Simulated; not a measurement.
# Geometry relaxation, with input and output: C$_{8}$N (part 1 of 2)

C$_{8}$N (slab, 9 atoms in the cell), computed with DFT PBE+D3(BJ), scalar-relativistic, plane waves, PAW, no spin polarisation.

The structure derives from a Materials Project entry. The input holds or restrains some coordinates. It belongs to a series of runs on one base structure; here: N put at a bridge C-C site.

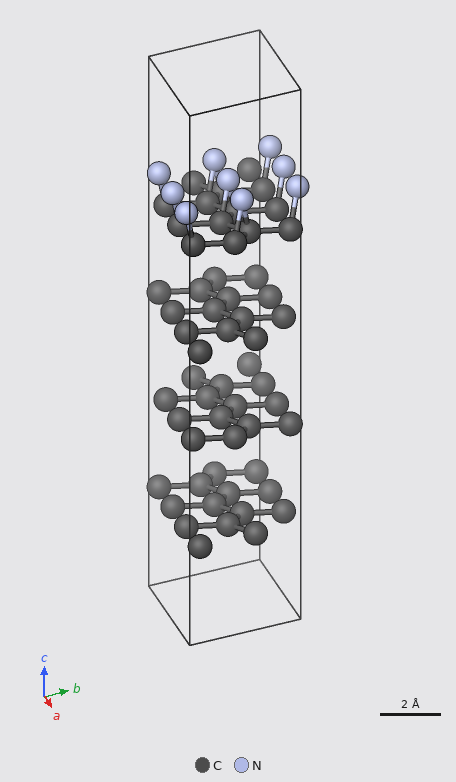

Figure 1. The input geometry (ball-and-stick view of the 3 × 2 repeat of the cell, with the vacuum cut short, seen slightly off an axis). An atom can appear more than once, as a periodic image. Near neighbours in the periodic cell (some may lie outside the picture): C has 3 C at 1.42 Å; C has 3 C at 1.42 Å and 1 N at 1.48 Å; N has 2 C at 1.48 Å.

The input:
```yaml
crystal:
  lattice:
    - [2.4655379958, 0.0, 0.0]
    - [-1.2327689979, 2.1341461202, 0.0]
    - [0.0, 0.0, 29.1985170553]
  atoms:
    - { symbol: C, position: [0.0833101793, 0.1666203587, 0.2911106747] }
    - { symbol: C, position: [0.4166898206, 0.8333796413, 0.2911106747] }
    - { symbol: C, position: [0.5833101794, 0.1666203587, 0.4075389574] }
    - { symbol: C, position: [0.9166898206, 0.8333796413, 0.4075389574] }
    - { symbol: C, position: [0.0833101793, 0.1666203587, 0.5239644132] }
    - { symbol: C, position: [0.4166898206, 0.8333796413, 0.5239644132] }
    - { symbol: C, position: [0.5833101794, 0.1666203587, 0.640392696] }
    - { symbol: C, position: [0.9166898206, 0.8333796413, 0.640392696] }
    - { symbol: "N", position: [0.75, 1.0, 0.6849155051] }
basis:
  ecutwfc: 420
kpoints:
  mp_grid: { grid: [12, 12, 1] }
hamiltonian:
  xc: pbe
  dispersion: d3bj
scf:
  occupations: { method: gaussian, width: 0.1 }
output:
  forces: true
  eigenvalues: true
  write_density: true
  write_potential: true
  elf: true
  volumetric_format: npy
relax:
  adjacent_minimum: "off"
  f_tol: 0.03
  max_steps: 70
  constraints: [{ sites: [0, 1, 2, 3] }]
efield:
  axis: 3
  dipole_correction: true
  ramp_width: 0.04
```

Run on 2 threads of Intel Xeon @ 2.50GHz (Skylake/Cascade Lake), 189 GiB of memory available, shared host.

Command:
```bash
dft run input.yaml --threads 2 --pin off --max-ram 5120MiB --backend cpu --events-out ev --progress --plain --runs-dir out
```

The program's output:
```
Engine: dft, x86_64-unknown-linux-gnu
Pseudopotentials: kind: paw
Pseudopotential: C, paw, valence charge 4, recommended cutoff 420 eV (normal), C.paw
Pseudopotential: N, paw, valence charge 5, recommended cutoff 420 eV (normal), N.paw
Functional definition: PBE
  parameter kappa = 0.804
  parameter beta = 0.06672455060314922
  exchange = pbe_x(kappa = kappa, mu = beta*pi^2/3)
  correlation = pbe_c(beta = beta)
Crystal: 9 atoms, lattice volume = 153.637 Å³
Basis set: ecut = 420 eV, 2887 PW (Γ), exchange–correlation on 36×36×400 points (8 copies of the dense FFT grid, shifted against one another)
Bands: 28, of which v1, the nominal top of the filled ones, is band 19 counted from 1 (18 counted from 0)
Symmetry: 2 space group operations
Space group: P2 (ITA 3), of the structure as read, at distance tolerance 5.4e-5 Å
k-points: 74 of 144
Non-local potential: C, projectors of the file, l = 0: 2, l = 1: 2, l = 2: 1
Non-local potential: N, projectors of the file, l = 0: 2, l = 1: 2, l = 2: 1
PAW form: soft (Blöchl's): semilocal exchange-correlation on the pseudo side does not see the compensation charge
PAW one-centre angular grid: C, 110 points (default); XC on 64 Gauss nodes
PAW one-centre angular grid: N, 110 points (default); XC on 64 Gauss nodes
Initial density: superposition of atomic densities (neutral atoms: chi_scale 0, normalization atom), corrected by the library's trained network
Initial wavefunctions: pseudopotential atomic-orbital guess
Functional: x = pbe(κ = 0.804, μ = 0.2195149727645171), c = pbe(β = 0.06672455060314922)
SCF iter   1: F=—  HF=-2388.315406 eV  |F-HF|=—  |Δ(HF+E_count)|=         —  Δρ=1.57e-2  dr2=2.68e0  ethr=1.77e-3  p=-0.075 e·Å  D=-8.86e-2 V/Å  ΔV_dip=2.59 eV  dr2_dipole=1.31e0  V_vac-E_F(+/−)=8.11/5.52 eV  ⟨swp⟩=9.3  Hψ=13071  notcnv=0  defer=34
efield: sawtooth ramp at fractional position 0.9680 (placed from the atoms, in the widest stretch of the axis that holds none; the zero of the levels goes with the place), width 0.0400; the density the first Hamiltonian is built on has a dipole p = -0.075 e·Å; the dipole correction subtracts the counter field D = -8.86e-2 V/Å, which shifts the + side's vacuum level by +2.59 eV against the − side's; the planar-averaged density in the ramp window peaks in size at 3.0e-5 e/Å³
preconditioner: auto → LDOS  [insulator: Δε(μ)=0.171 eV  Ē_g=15.572 eV  σ=0.100 eV  W_gap=0.73  n_scr=20 (ndim 8)  ℏωp=18.2 eV  f_vac=0.497  D(μ)=0.71/eV (n_scr^D=8)  ε∞_Penn≈2.4  β→1.0]
SCF iter   2: F=—  HF=-2388.218026 eV  |F-HF|=—  |Δ(HF+E_count)|=   9.74e-2  Δρ=9.95e-3  dr2=4.79e-1  ethr=1.77e-3  p=-0.111 e·Å  D=-1.31e-1 V/Å  ΔV_dip=3.83 eV  dr2_dipole=3.34e-2  V_vac-E_F(+/−)=8.10/4.27 eV  ⟨swp⟩=2.8  Hψ=3935  notcnv=0  defer=309
SCF iter   3: F=—  HF=-2388.165892 eV  |F-HF|=—  |Δ(HF+E_count)|=   5.21e-2  Δρ=3.52e-3  dr2=1.45e-1  ethr=1.30e-3  p=-0.104 e·Å  D=-1.22e-1 V/Å  ΔV_dip=3.56 eV  dr2_dipole=4.06e-2  V_vac-E_F(+/−)=7.93/4.37 eV  ⟨swp⟩=2.5  Hψ=3440  notcnv=0  defer=301
SCF iter   4: F=—  HF=-2388.154489 eV  |F-HF|=—  |Δ(HF+E_count)|=   1.14e-2  Δρ=2.03e-3  dr2=1.42e-2  ethr=3.91e-4  p=-0.109 e·Å  D=-1.28e-1 V/Å  ΔV_dip=3.75 eV  dr2_dipole=1.13e-3  V_vac-E_F(+/−)=8.03/4.28 eV  ⟨swp⟩=2.2  Hψ=2318  notcnv=0  defer=303
SCF iter   5: F=—  HF=-2388.152736 eV  |F-HF|=—  |Δ(HF+E_count)|=   1.75e-3  Δρ=1.06e-3  dr2=6.42e-3  ethr=3.84e-5  p=-0.109 e·Å  D=-1.29e-1 V/Å  ΔV_dip=3.75 eV  dr2_dipole=9.66e-4  V_vac-E_F(+/−)=8.04/4.28 eV  ⟨swp⟩=1.4  Hψ=2685  notcnv=0  defer=304
SCF iter   6: F=—  HF=-2388.152296 eV  |F-HF|=—  |Δ(HF+E_count)|=   4.41e-4  Δρ=1.98e-4  dr2=1.77e-4  ethr=1.73e-5  p=-0.109 e·Å  D=-1.29e-1 V/Å  ΔV_dip=3.76 eV  dr2_dipole=4.13e-6  V_vac-E_F(+/−)=8.03/4.27 eV  ⟨swp⟩=1.3  Hψ=1842  notcnv=0  defer=304
SCF iter   7: F=—  HF=-2388.152292 eV  |F-HF|=—  |Δ(HF+E_count)|=   3.85e-6  Δρ=9.11e-5  dr2=6.38e-5  ethr=4.79e-7  p=-0.109 e·Å  D=-1.29e-1 V/Å  ΔV_dip=3.76 eV  dr2_dipole=2.13e-7  V_vac-E_F(+/−)=8.04/4.28 eV  ⟨swp⟩=2.3  Hψ=3091  notcnv=0  defer=303
SCF iter   8: F=-2388.152280 eV  HF=-2388.152292 eV  |F-HF|=1.26e-5  |Δ(HF+E_count)|=   5.40e-7  Δρ=4.32e-5  dr2=1.26e-5  ethr=6.08e-8  p=-0.109 e·Å  D=-1.29e-1 V/Å  ΔV_dip=3.76 eV  dr2_dipole=2.78e-6  V_vac-E_F(+/−)=8.04/4.28 eV  ⟨swp⟩=23.7  Hψ=24066  notcnv=0
SCF 1 converged in 8 iterations: F = -2388.152280 eV  dr2 = 1.26e-5
  greatest PAW one-centre occupation: 0.850 electrons in one spin orbital (limit 2), on the N atom at site 8 (counted from 0), in its partial waves of l = 0
relax step   1: F+E_penalty+E_count = -2388.15227973 eV  Δ(F+E_penalty+E_count) = +0.000e0 eV  max|allowed force component| = 1.158e0 eV/Å  Δτ_max = 0.0000 Å  (8 SCF iters, dr2 threshold 2.25e-5 eV, accepted)
Initial density: handed on by an earlier stage of this run
Initial wavefunctions: those handed on with the density
iter 1 solved again at ethr=3.12e-5 eV; its pass at ethr=3.10e-3 eV (dr2=1.16e-2 eV) is discarded
SCF iter   1: F=—  HF=-2388.165133 eV  |F-HF|=—  |Δ(HF+E_count)|=         —  Δρ=3.18e-3  dr2=1.18e-2  ethr=3.12e-5  p=-0.109 e·Å  D=-1.29e-1 V/Å  ΔV_dip=3.76 eV  dr2_dipole=2.33e-3  V_vac-E_F(+/−)=8.06/4.30 eV  ⟨swp⟩=2.0  Hψ=7052  notcnv=0  defer=291
efield: sawtooth ramp at fractional position 0.9680 (handed on by an earlier solve), width 0.0400; the density the first Hamiltonian is built on has a dipole p = -0.109 e·Å; the dipole correction subtracts the counter field D = -1.29e-1 V/Å, which shifts the + side's vacuum level by +3.76 eV against the − side's; the planar-averaged density in the ramp window peaks in size at 4.8e-7 e/Å³
preconditioner: auto → LDOS  [metal: Δε(μ)=0.019 eV  Ē_g=15.479 eV  σ=0.100 eV  W_gap=0.11  n_scr=20 (ndim 8)  ℏωp=18.2 eV  f_vac=0.498  D(μ)=1.17/eV (n_scr^D=10)  β→1.0]
SCF iter   2: F=—  HF=-2388.164711 eV  |F-HF|=—  |Δ(HF+E_count)|=   4.22e-4  Δρ=1.25e-3  dr2=7.74e-3  ethr=3.12e-5  p=-0.109 e·Å  D=-1.28e-1 V/Å  ΔV_dip=3.75 eV  dr2_dipole=3.58e-4  V_vac-E_F(+/−)=8.03/4.28 eV  ⟨swp⟩=2.0  Hψ=3277  notcnv=0  defer=291
SCF iter   3: F=—  HF=-2388.162933 eV  |F-HF|=—  |Δ(HF+E_count)|=   1.78e-3  Δρ=3.45e-4  dr2=4.17e-4  ethr=2.09e-5  p=-0.110 e·Å  D=-1.29e-1 V/Å  ΔV_dip=3.77 eV  dr2_dipole=1.24e-5  V_vac-E_F(+/−)=8.04/4.28 eV  ⟨swp⟩=2.0  Hψ=2846  notcnv=0  defer=291
SCF iter   4: F=-2388.162863 eV  HF=-2388.162882 eV  |F-HF|=1.91e-5  |Δ(HF+E_count)|=   5.10e-5  Δρ=9.02e-5  dr2=3.04e-5  ethr=2.27e-7  p=-0.109 e·Å  D=-1.29e-1 V/Å  ΔV_dip=3.77 eV  dr2_dipole=4.20e-6  V_vac-E_F(+/−)=8.04/4.28 eV  ⟨swp⟩=21.4  Hψ=24645  notcnv=0
SCF 2 converged in 4 iterations: F = -2388.162863 eV  dr2 = 3.04e-5
relax step   2: F+E_penalty+E_count = -2388.16286296 eV  Δ(F+E_penalty+E_count) = -1.058e-2 eV  max|allowed force component| = 6.344e-1 eV/Å  Δτ_max = 0.0205 Å  (4 SCF iters, dr2 threshold 8.39e-5 eV, accepted)
iter 1 solved again at ethr=8.08e-4 eV; its pass at ethr=3.10e-3 eV (dr2=2.99e-1 eV) is discarded
SCF iter   1: F=—  HF=-2388.259140 eV  |F-HF|=—  |Δ(HF+E_count)|=         —  Δρ=1.60e-2  dr2=3.00e-1  ethr=8.08e-4  p=-0.109 e·Å  D=-1.29e-1 V/Å  ΔV_dip=3.77 eV  dr2_dipole=4.48e-4  V_vac-E_F(+/−)=8.09/4.32 eV  ⟨swp⟩=1.0  Hψ=9148  notcnv=0  defer=270
efield: sawtooth ramp at fractional position 0.9680 (handed on by an earlier solve), width 0.0400; the density the first Hamiltonian is built on has a dipole p = -0.109 e·Å; the dipole correction subtracts the counter field D = -1.29e-1 V/Å, which shifts the + side's vacuum level by +3.77 eV against the − side's; the planar-averaged density in the ramp window peaks in size at 6.3e-7 e/Å³
preconditioner: auto → LDOS  [metal: Δε(μ)=0.018 eV  Ē_g=15.500 eV  σ=0.100 eV  W_gap=0.10  n_scr=20 (ndim 8)  ℏωp=18.2 eV  f_vac=0.500  D(μ)=1.12/eV (n_scr^D=10)  β→1.0]
SCF iter   2: F=—  HF=-2388.268720 eV  |F-HF|=—  |Δ(HF+E_count)|=   9.58e-3  Δρ=8.81e-3  dr2=4.07e-1  ethr=8.08e-4  p=-0.109 e·Å  D=-1.29e-1 V/Å  ΔV_dip=3.76 eV  dr2_dipole=2.66e-2  V_vac-E_F(+/−)=8.04/4.27 eV  ⟨swp⟩=3.3  Hψ=3945  notcnv=0  defer=277
SCF iter   3: F=—  HF=-2388.164956 eV  |F-HF|=—  |Δ(HF+E_count)|=   1.04e-1  Δρ=1.39e-3  dr2=8.30e-3  ethr=8.08e-4  p=-0.109 e·Å  D=-1.28e-1 V/Å  ΔV_dip=3.74 eV  dr2_dipole=2.90e-3  V_vac-E_F(+/−)=8.04/4.30 eV  ⟨swp⟩=2.6  Hψ=3826  notcnv=0  defer=325
SCF iter   4: F=—  HF=-2388.164582 eV  |F-HF|=—  |Δ(HF+E_count)|=   3.73e-4  Δρ=5.50e-4  dr2=1.74e-3  ethr=2.24e-5  p=-0.110 e·Å  D=-1.30e-1 V/Å  ΔV_dip=3.79 eV  dr2_dipole=1.92e-6  V_vac-E_F(+/−)=8.06/4.27 eV  ⟨swp⟩=2.2  Hψ=3140  notcnv=0  defer=317
SCF iter   5: F=—  HF=-2388.164255 eV  |F-HF|=—  |Δ(HF+E_count)|=   3.27e-4  Δρ=1.34e-4  dr2=6.18e-5  ethr=4.71e-6  p=-0.110 e·Å  D=-1.30e-1 V/Å  ΔV_dip=3.79 eV  dr2_dipole=1.39e-7  V_vac-E_F(+/−)=8.06/4.28 eV  ⟨swp⟩=2.2  Hψ=2531  notcnv=0  defer=316
SCF iter   6: F=-2388.164269 eV  HF=-2388.164268 eV  |F-HF|=5.94e-7  |Δ(HF+E_count)|=   1.32e-5  Δρ=3.99e-5  dr2=7.27e-6  ethr=6.80e-8  p=-0.110 e·Å  D=-1.29e-1 V/Å  ΔV_dip=3.78 eV  dr2_dipole=2.80e-7  V_vac-E_F(+/−)=8.06/4.28 eV  ⟨swp⟩=23.3  Hψ=23957  notcnv=0
SCF 3 converged in 6 iterations: F = -2388.164269 eV  dr2 = 7.27e-6
  Residual-converged pass: ⟨swp⟩=1.0  Hψ=2368  notcnv=0  max |occ|·‖R‖ = 7.1e-9 eV (tolerance 1.0e-8 eV)  dr2=7.27e-6  dr2_onsite=2.79e-8  max |Δocc| = 1.7e-10
relax step   3: F+E_penalty+E_count = -2388.16426868 eV  Δ(F+E_penalty+E_count) = -1.406e-3 eV  max|allowed force component| = 1.682e-1 eV/Å  Δτ_max = 0.1217 Å  (6 SCF iters, dr2 threshold 2.52e-5 eV, accepted)
iter 1 solved again at ethr=3.54e-4 eV; its pass at ethr=3.10e-3 eV (dr2=1.31e-1 eV) is discarded
SCF iter   1: F=—  HF=-2388.206025 eV  |F-HF|=—  |Δ(HF+E_count)|=         —  Δρ=1.01e-2  dr2=1.31e-1  ethr=3.54e-4  p=-0.110 e·Å  D=-1.29e-1 V/Å  ΔV_dip=3.78 eV  dr2_dipole=4.29e-3  V_vac-E_F(+/−)=8.07/4.29 eV  ⟨swp⟩=1.0  Hψ=8277  notcnv=0  defer=308
efield: sawtooth ramp at fractional position 0.9680 (handed on by an earlier solve), width 0.0400; the density the first Hamiltonian is built on has a dipole p = -0.110 e·Å; the dipole correction subtracts the counter field D = -1.29e-1 V/Å, which shifts the + side's vacuum level by +3.78 eV against the − side's; the planar-averaged density in the ramp window peaks in size at 1.3e-6 e/Å³
preconditioner: auto → LDOS  [metal: Δε(μ)=0.023 eV  Ē_g=15.511 eV  σ=0.100 eV  W_gap=0.13  n_scr=20 (ndim 8)  ℏωp=18.2 eV  f_vac=0.499  D(μ)=1.15/eV (n_scr^D=10)  β→1.0]
SCF iter   2: F=—  HF=-2388.209496 eV  |F-HF|=—  |Δ(HF+E_count)|=   3.47e-3  Δρ=5.65e-3  dr2=1.53e-1  ethr=3.53e-4  p=-0.110 e·Å  D=-1.30e-1 V/Å  ΔV_dip=3.80 eV  dr2_dipole=4.42e-3  V_vac-E_F(+/−)=8.07/4.27 eV  ⟨swp⟩=3.2  Hψ=3822  notcnv=0  defer=308
SCF iter   3: F=—  HF=-2388.168021 eV  |F-HF|=—  |Δ(HF+E_count)|=   4.15e-2  Δρ=8.31e-4  dr2=1.86e-3  ethr=3.53e-4  p=-0.111 e·Å  D=-1.31e-1 V/Å  ΔV_dip=3.81 eV  dr2_dipole=2.57e-4  V_vac-E_F(+/−)=8.08/4.27 eV  ⟨swp⟩=2.4  Hψ=3065  notcnv=0  defer=309
SCF iter   4: F=—  HF=-2388.167621 eV  |F-HF|=—  |Δ(HF+E_count)|=   4.00e-4  Δρ=2.76e-4  dr2=2.01e-4  ethr=5.03e-6  p=-0.110 e·Å  D=-1.30e-1 V/Å  ΔV_dip=3.80 eV  dr2_dipole=1.08e-5  V_vac-E_F(+/−)=8.08/4.28 eV  ⟨swp⟩=2.6  Hψ=3942  notcnv=0  defer=317
SCF iter   5: F=—  HF=-2388.167584 eV  |F-HF|=—  |Δ(HF+E_count)|=   3.67e-5  Δρ=7.63e-5  dr2=1.95e-5  ethr=5.44e-7  p=-0.110 e·Å  D=-1.30e-1 V/Å  ΔV_dip=3.79 eV  dr2_dipole=3.38e-6  V_vac-E_F(+/−)=8.07/4.28 eV  ⟨swp⟩=2.2  Hψ=2578  notcnv=0  defer=317
iter 6 did not close the SCF: its close was put off until two iterations running show no level that it waits for move by more than its bar (scf_convergence_deferred on its scf_iter line)
SCF iter   6: F=-2388.167582 eV  HF=-2388.167583 eV  |F-HF|=8.15e-7  |Δ(HF+E_count)|=   1.17e-6  Δρ=2.62e-5  dr2=1.93e-6  ethr=5.38e-9  p=-0.110 e·Å  D=-1.30e-1 V/Å  ΔV_dip=3.80 eV  dr2_dipole=2.74e-7  V_vac-E_F(+/−)=8.07/4.28 eV  ⟨swp⟩=20.7  Hψ=22265  notcnv=0
SCF iter   7: F=-2388.167584 eV  HF=-2388.167584 eV  |F-HF|=1.67e-7  |Δ(HF+E_count)|=   7.20e-7  Δρ=5.87e-6  dr2=1.45e-7  ethr=5.21e-9  p=-0.110 e·Å  D=-1.30e-1 V/Å  ΔV_dip=3.80 eV  dr2_dipole=6.49e-9  V_vac-E_F(+/−)=8.07/4.28 eV  ⟨swp⟩=13.5  Hψ=16904  notcnv=0
SCF 4 converged in 7 iterations: F = -2388.167584 eV  dr2 = 1.45e-7
relax step   4: F+E_penalty+E_count = -2388.16758380 eV  Δ(F+E_penalty+E_count) = -3.315e-3 eV  max|allowed force component| = 3.208e-2 eV/Å  Δτ_max = 0.0788 Å  (7 SCF iters, dr2 threshold 1.99e-6 eV, accepted)
SCF iter   1: F=—  HF=-2388.169692 eV  |F-HF|=—  |Δ(HF+E_count)|=         —  Δρ=2.40e-3  dr2=7.10e-3  ethr=2.08e-4  p=-0.110 e·Å  D=-1.30e-1 V/Å  ΔV_dip=3.80 eV  dr2_dipole=2.19e-4  V_vac-E_F(+/−)=8.08/4.28 eV  ⟨swp⟩=2.0  Hψ=4883  notcnv=0  defer=312
efield: sawtooth ramp at fractional position 0.9680 (handed on by an earlier solve), width 0.0400; the density the first Hamiltonian is built on has a dipole p = -0.110 e·Å; the dipole correction subtracts the counter field D = -1.30e-1 V/Å, which shifts the + side's vacuum level by +3.80 eV against the − side's; the planar-averaged density in the ramp window peaks in size at 3.2e-7 e/Å³
preconditioner: auto → LDOS  [metal: Δε(μ)=0.023 eV  Ē_g=15.501 eV  σ=0.100 eV  W_gap=0.13  n_scr=20 (ndim 8)  ℏωp=18.2 eV  f_vac=0.500  D(μ)=1.16/eV (n_scr^D=10)  β→1.0]
SCF iter   2: F=—  HF=-2388.170161 eV  |F-HF|=—  |Δ(HF+E_count)|=   4.69e-4  Δρ=1.34e-3  dr2=9.01e-3  ethr=1.92e-5  p=-0.110 e·Å  D=-1.30e-1 V/Å  ΔV_dip=3.79 eV  dr2_dipole=3.62e-7  V_vac-E_F(+/−)=8.07/4.28 eV  ⟨swp⟩=2.0  Hψ=3839  notcnv=0  defer=317
SCF iter   3: F=—  HF=-2388.167824 eV  |F-HF|=—  |Δ(HF+E_count)|=   2.34e-3  Δρ=1.89e-4  dr2=3.06e-4  ethr=1.92e-5  p=-0.110 e·Å  D=-1.30e-1 V/Å  ΔV_dip=3.80 eV  dr2_dipole=6.64e-6  V_vac-E_F(+/−)=8.07/4.27 eV  ⟨swp⟩=2.1  Hψ=2840  notcnv=0  defer=317
SCF iter   4: F=—  HF=-2388.167768 eV  |F-HF|=—  |Δ(HF+E_count)|=   5.63e-5  Δρ=6.65e-5  dr2=2.26e-5  ethr=8.27e-7  p=-0.110 e·Å  D=-1.30e-1 V/Å  ΔV_dip=3.79 eV  dr2_dipole=2.42e-6  V_vac-E_F(+/−)=8.07/4.28 eV  ⟨swp⟩=2.3  Hψ=2905  notcnv=0  defer=317
SCF iter   5: F=—  HF=-2388.167714 eV  |F-HF|=—  |Δ(HF+E_count)|=   5.37e-5  Δρ=1.45e-5  dr2=1.12e-6  ethr=6.11e-8  p=-0.110 e·Å  D=-1.30e-1 V/Å  ΔV_dip=3.79 eV  dr2_dipole=4.89e-7  V_vac-E_F(+/−)=8.07/4.28 eV  ⟨swp⟩=2.2  Hψ=2681  notcnv=0  defer=316
iter 6 did not close the SCF: its close was put off until two iterations running show no level that it waits for move by more than its bar (scf_convergence_deferred on its scf_iter line)
SCF iter   6: F=-2388.167714 eV  HF=-2388.167714 eV  |F-HF|=2.13e-7  |Δ(HF+E_count)|=   4.00e-7  Δρ=4.65e-6  dr2=8.18e-8  ethr=2.70e-10  p=-0.110 e·Å  D=-1.30e-1 V/Å  ΔV_dip=3.80 eV  dr2_dipole=1.59e-8  V_vac-E_F(+/−)=8.07/4.28 eV  ⟨swp⟩=17.4  Hψ=20066  notcnv=0
iter 7 did not close the SCF: its close was put off until two iterations running show no level that it waits for move by more than its bar (scf_convergence_deferred on its scf_iter line)
SCF iter   7: F=-2388.167715 eV  HF=-2388.167714 eV  |F-HF|=5.43e-8  |Δ(HF+E_count)|=   2.26e-7  Δρ=1.72e-6  dr2=1.33e-8  ethr=2.21e-10  p=-0.110 e·Å  D=-1.30e-1 V/Å  ΔV_dip=3.80 eV  dr2_dipole=1.67e-9  V_vac-E_F(+/−)=8.07/4.28 eV  ⟨swp⟩=11.2  Hψ=15652  notcnv=0
SCF iter   8: F=-2388.167715 eV  HF=-2388.167715 eV  |F-HF|=1.86e-8  |Δ(HF+E_count)|=   4.52e-8  Δρ=6.37e-7  dr2=1.13e-9  ethr=3.59e-11  p=-0.110 e·Å  D=-1.30e-1 V/Å  ΔV_dip=3.80 eV  dr2_dipole=3.68e-10  V_vac-E_F(+/−)=8.07/4.28 eV  ⟨swp⟩=9.7  Hψ=13847  notcnv=0
SCF 5 converged in 8 iterations: F = -2388.167715 eV  dr2 = 1.13e-9
relax step   5: F+E_penalty+E_count = -2388.16771453 eV  Δ(F+E_penalty+E_count) = -1.307e-4 eV  max|allowed force component| = 2.709e-2 eV/Å  Δτ_max = 0.0164 Å  (8 SCF iters, accepted)
```

Cost: the PBE+D3(BJ) relaxation behind this (9 atoms in its input) took 3.1 min of wall time on 2 threads of Intel Xeon at 2.5 GHz (Skylake/Cascade Lake). The machine was shared, so the time is rough. The program was a development build.
